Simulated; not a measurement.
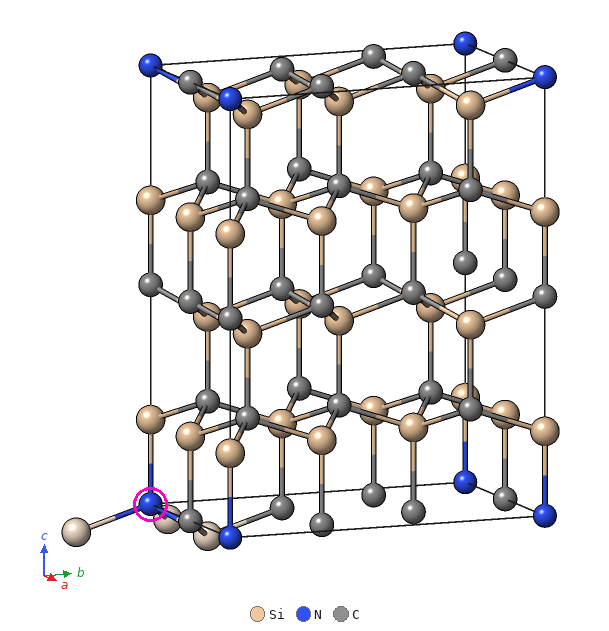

Ball-and-stick representation of a periodic structure, projected slightly off an axis. One cell (the run's own, in a reduced setting) is framed, with atoms on its boundary repeated. The neighbours of the ringed atom that lie outside the box are added in fainter colours.

Cell constants: a = 6.152 Å, b = 8.138 Å, c = 10.096 Å, α = 90.00°, β = 90.00°, γ = 100.89°.

The composition is Si24C23N.

What does the coordination shell of C look like?

Answer. Each C has four Si in a tetrahedral arrangement at about 1.9 Å.

What is the environment of the ringed atom?

Answer. It is the only nitrogen atom in the cell, bonded to four Si in a tetrahedral arrangement at about 1.9 Å.

Does the bonding give isolated units, chains, sheets or a framework?

Answer. The bonds build a three-dimensional framework.

It goes back to a structure as deposited in the Crystallography Open Database, repeated into a supercell with a point defect put in. Earlier steps of the study may have refined or changed the cell and positions. It was run through an electronic-structure code as a DFT input.

At this level of theory the cell isn't at rest (force components up to 1.2 eV/Å), so its distances can differ from those at equilibrium, the more so the softer the solid.

A run of the calculation behind this (48 atoms in its input) took 3.2 min of wall time on 4 threads of Arm Neoverse N1, with a peak memory of 2.6 GiB. The command was `dft run input.yaml --threads 4 --pin off --max-ram 8192MiB --backend cpu --events-out ev --progress --plain --runs-dir out`. The host was shared with other jobs. The program was a development build.
